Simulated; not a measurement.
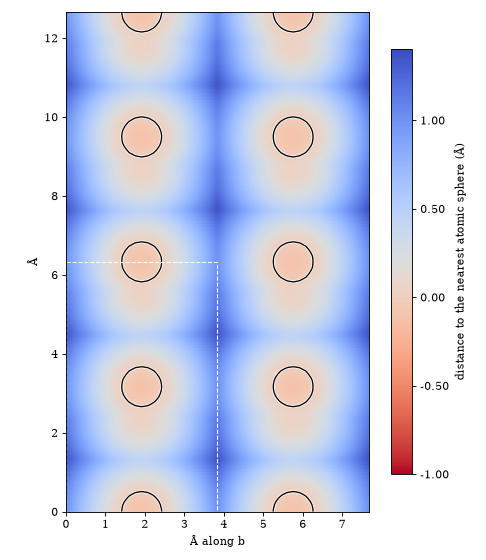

Map of the distance to the nearest atomic sphere in GaP (P6_3mc, No. 186), computed on the section x = 0.000 (parallel to b and c; the dashed line is one cell). The black line marks the spheres' surfaces; positive values are empty space; unlabelled circles belong to atoms above or below the section.

Atoms are hard spheres with covalent radii (Cordero): Ga 1.22 Å, P 1.07 Å.

Origin of the cell: coordinates from a relaxation with the program, DFT PBE+D3(BJ), scalar-relativistic, plane waves, PAW.

```
Ga P
1.0
     3.83787    0.00000    0.00000
    -1.91893    3.32369    0.00000
     0.00000    0.00000    6.32984
Ga P
2 2
Direct
  0.66667 0.33333 0.50015
  0.33333 0.66667 0.00015
  0.66667 0.33333 0.87385
  0.33333 0.66667 0.37385
```

### Where is the largest hole in this section, and how large is it?

At 0.000, 0.000, 0.212 (fractional), where the distance reaches 1.37 Å; it is enclosed by 3 Ga + 3 P (then 3 Ga) in a trigonal prismatic arrangement. It is the largest hole of the crystal.

### How much of the crystal lies outside the spheres?

About 68 % of the cell's volume, and 93 % of this section's area.

### What can pass through?

The largest sphere that fits anywhere has a diameter of 2.74 Å; the largest that can travel through the crystal, about 2.0 Å.

Time and hardware: the PBE+D3(BJ) cell relaxation behind this (4 atoms in its input) took 60 s of wall time on one thread of Arm Neoverse V1, with a peak memory of 0.37 GiB. Command: `dft run input.yaml --threads 1 --pin off --max-ram 2560MiB --backend cpu --events-out ev --progress --plain --runs-dir out`. The host was shared with other jobs. The program was a development build.
